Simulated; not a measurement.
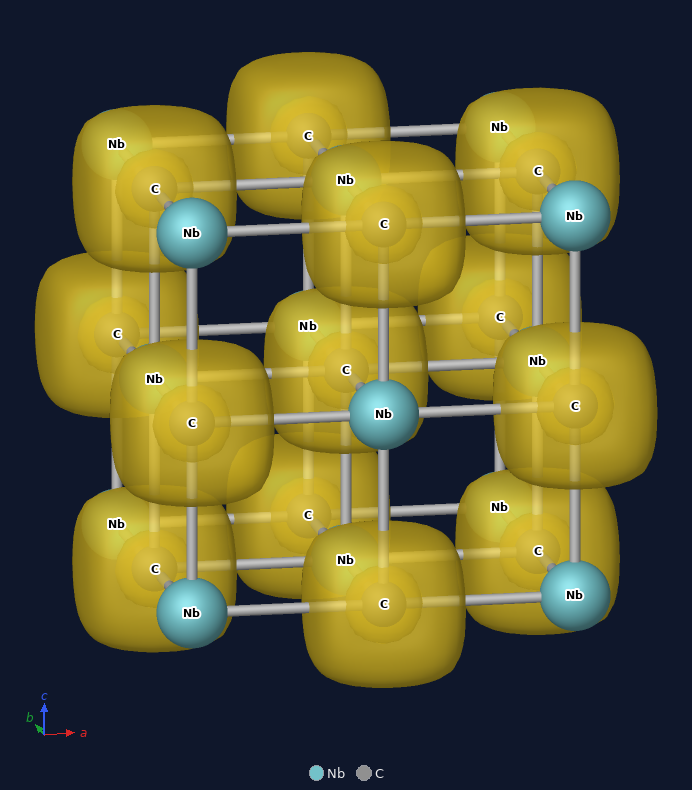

NbC. Isosurface of the electron localisation function at 0.6 (yellow), seen slightly off an axis. Core shells and regions of very low density are left out. Sticks mark near contacts.

Space group Fm-3m; computed pressure about 19 GPa in this cell; computed without spin polarisation.

The calculation used an electronic-structure code, DFT r2SCAN, scalar-relativistic, plane waves, PAW.

```cif
data_structure
_symmetry_space_group_name_H-M 'P 1'
_symmetry_Int_Tables_number 1
_cell_length_a 4.4000
_cell_length_b 4.4000
_cell_length_c 4.4000
_cell_angle_alpha 90.000
_cell_angle_beta 90.000
_cell_angle_gamma 90.000
_cell_volume 85.18
loop_
_atom_site_label
_atom_site_type_symbol
_atom_site_fract_x
_atom_site_fract_y
_atom_site_fract_z
_atom_site_occupancy
Nb1 Nb 0.00000 0.00000 0.00000 1
Nb2 Nb 0.50000 0.50000 0.00000 1
Nb3 Nb 0.50000 0.00000 0.50000 1
Nb4 Nb 0.00000 0.50000 0.50000 1
C1 C 0.50000 0.00000 0.00000 1
C2 C 0.00000 0.50000 0.00000 1
C3 C 0.00000 0.00000 0.50000 1
C4 C 0.50000 0.50000 0.50000 1
```

> Identify the bonds, lone pairs and shells in this picture.

At this value the surface marks out four regions wrapped around C (the valence shell of each), counted in one cell of 8 atoms. Any copies at cell faces, edges or corners count once.

Values along the shortest contacts:
Nb–C (2.20 Å): the ELF peaks at about 0.75 in the valence shell of C, 0.7 Å from its nucleus, and is about 0.25 at the midpoint.

> Metal or insulator at this level of theory?

It has no gap at the Fermi level at this level of theory.

Run time: the r2SCAN single point behind this (2 atoms in its input) took 7.5 s of wall time on one thread (processor not recorded). The command was `dft run input.yaml --threads 1 --pin off --max-ram 1228MiB --backend cpu --events-out ev --progress --plain --runs-dir out`. The program was a development build.
